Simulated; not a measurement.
BaHCl

Input

```
crystal:
  lattice:
    - [4.287013154, 0.0, 0.0]
    - [0.0, 4.287013154, 0.0]
    - [0.0, 0.0, 6.95697141]
  atoms:
    - { symbol: Ba, position: [0.0, 0.5, 0.2095357143] }
    - { symbol: Ba, position: [0.5, 0.0, 0.7904642857] }
    - { symbol: H, position: [0.0, 0.0, 0.0] }
    - { symbol: H, position: [0.5, 0.5, 0.0] }
    - { symbol: Cl, position: [0.0, 0.5, 0.6582631055] }
    - { symbol: Cl, position: [0.5, 0.0, 0.3417368945] }
basis:
  ecutwfc: 420
kpoints:
  mp_grid: { grid: [6, 6, 4] }
  band_path:
    path:
      - [[0.0, 0.0, 0.0], [0.0, 0.5, 0.0], [0.5, 0.5, 0.0], [0.0, 0.0, 0.0], [0.0, 0.0, 0.5], [0.0, 0.5, 0.5], [0.5, 0.5, 0.5], [0.0, 0.0, 0.5]]
      - [[0.0, 0.5, 0.0], [0.0, 0.5, 0.5]]
      - [[0.5, 0.5, 0.0], [0.5, 0.5, 0.5]]
    npoints: 14
hamiltonian:
  xc: lda
scf:
  occupations: { method: gaussian, width: 0.02 }
  n_extra_bands: 15
output:
  forces: true
  stress: true
  eigenvalues: true
  populations: true
  dos: { projected: true, de: 0.02, nscf_kmesh: { grid: [9, 9, 6] } }
  bader: true
  write_density: true
  write_potential: true
  elf: true
  volumetric_format: npy
```

Run with:

```sh
dft run input.yaml --threads 1 --pin off --max-ram 2560MiB --backend cpu --events-out ev --progress --plain --runs-dir out
```

Below, planes, directions and counts refer to the conventional cell (a = 4.29 Å, b = 4.29 Å, c = 6.96 Å, α = 90.00°, β = 90.00°, γ = 90.00°).

Space group P4/nmm.

The calculation used DFT LDA, scalar-relativistic, plane waves, PAW.

**What can the converged valence pseudo-density and electron localisation function tell about the bonding?**

Ba–H (2.59 Å): the density is about 0.28 e/Å³ at the midpoint; the ELF climbs to about 1 towards the hydrogen.
Ba–Cl (3.12 Å): ρ at the midpoint is about 0.15 e/Å³; the ELF is about 0.10 at the midpoint (a closed-shell, largely ionic contact).
Bader's partition of the density gives Ba +1.41, H −0.63 and Cl −0.78 e.

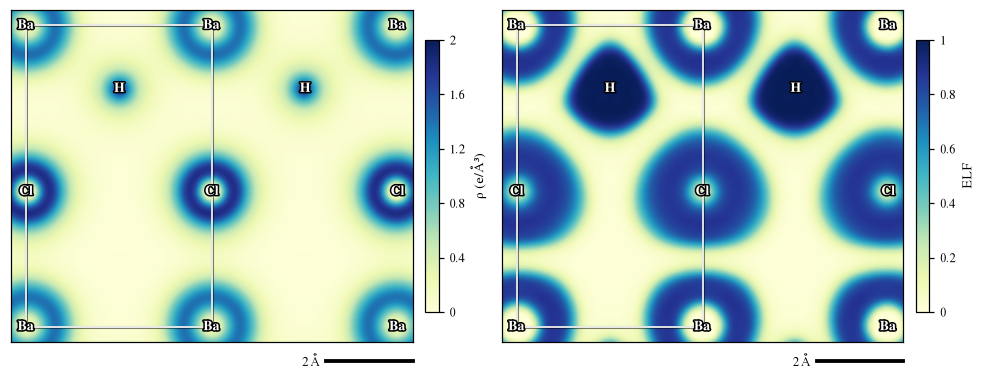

Computed valence pseudo-density and electron localisation function on the (100) plane of the conventional cell, in this order. 

The density is the valence pseudo-density of a PAW calculation; it isn't the true density close to the nuclei.

Time and hardware: the LDA single point behind this (6 atoms in its input) took 59 s (wall time) on one thread of Arm Neoverse V1, with a peak memory of 0.52 GiB. The host was shared, so the time is rough. The program was a development build.
